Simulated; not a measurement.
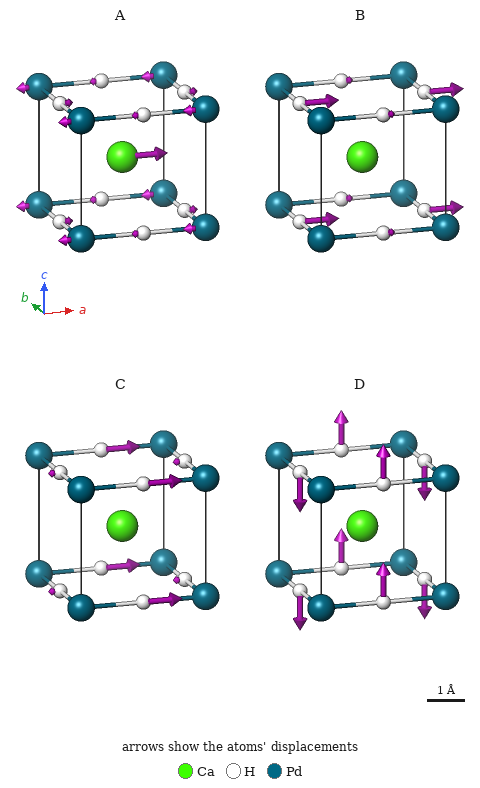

Four optical modes of crystalline CaH2Pd at the zone centre, in no order (one member of each degenerate set). The purple arrows are the displacements of the atoms (eigenvector over the root of the mass), of arbitrary overall length and sign. A ball-and-stick model of the cell of the calculation, seen slightly off an axis. Only the shorter bonds are drawn.

All numbers below come from DFT LDA, scalar-relativistic, plane waves, PAW. Settings: plane-wave cutoff 420 eV; k-point mesh 12 × 12 × 12; occupations fermi dirac; smearing width 0.15 eV; no spin polarisation.

The frequencies depend somewhat on the k-mesh and the smearing.

Rank the modes by frequency, softest first.

A (161 cm⁻¹), D (693 cm⁻¹), B (853 cm⁻¹), C (1246 cm⁻¹). A, E_u: All motion is along a; the kinetic energy is shared as Ca 73 %, Pd 27 %. D, B₂u: The Ca and Pd atoms stay at rest; all motion is along c; atoms of one kind move against one another, with no net shift of their sublattice. B, E_u: The Ca and Pd atoms hardly move; all motion is along a; the kinetic energy is shared as H 99 %, Ca 1 %. C, E_u: The Ca atoms stay at rest; the Pd atoms hardly move; all motion is along a; it stretches short H–Pd bonds (1.82 Å); the kinetic energy is shared as H 99 %, Pd 1 %. The crystal is metallic in this run.

The LDA phonon run behind this needed 3.7 min (wall time) on one thread of Arm Neoverse V1, with a peak memory of 1.1 GiB. The command was `dft run input.yaml --threads 1 --pin off --max-ram 3072MiB --backend cpu --events-out ev --progress --plain --runs-dir out`. The host was shared with other jobs. The program was a development build.
